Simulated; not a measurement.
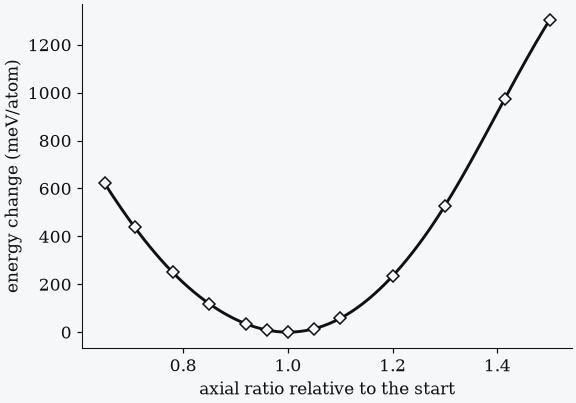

The plot gives the computed energy change against relative axial ratio.

Calculation: deformation of a crystal at fixed volume, lengths along the axis scaled against those across it, fractional coordinates fixed, by plane-wave density functional theory with PAW datasets, free energies less that of the undisturbed cell, pressure positive in compression; scalar-relativistic. Level: PBE, no spin polarisation.

Q: For which of these solids was it computed?
A. SiC, F-43m (No. 216), 10.5 Å³/atom, path tetragonal
B. ScAl₃, Pm-3m (No. 221), 17.3 Å³/atom, path trigonal
C. CaF₂, Fm-3m (No. 225), 13.6 Å³/atom, path tetragonal

A: A, SiC: energy change from 0 meV/atom to 1304 meV/atom. The others give: CaF₂, energy change from 0 meV/atom to 772 meV/atom; ScAl₃, energy change from 0 meV/atom to 2628 meV/atom.

For CaF₂, limits of the calculation: coarse k mesh; cutoff under the advised one; reference crystal is not relaxed.

For ScAl₃, limits of the calculation: no spin polarisation, a magnetic state may lie lower.

For SiC, limits of the calculation: gap closes along the scan on a mesh chosen for the insulator.

Cost: 37 of the runs behind this (PBE single point; inputs of 2 to 4 atoms) needed 0.44 to 14 s of wall time each (median 2.6 s), on one thread of Arm Neoverse V2. Launch command: `dft run input.yaml --threads 1 --pin off --max-ram 2560MiB --backend cpu --events-out ev --progress --plain --runs-dir out`. The hosts were shared, so the times are rough. The program was a development build.
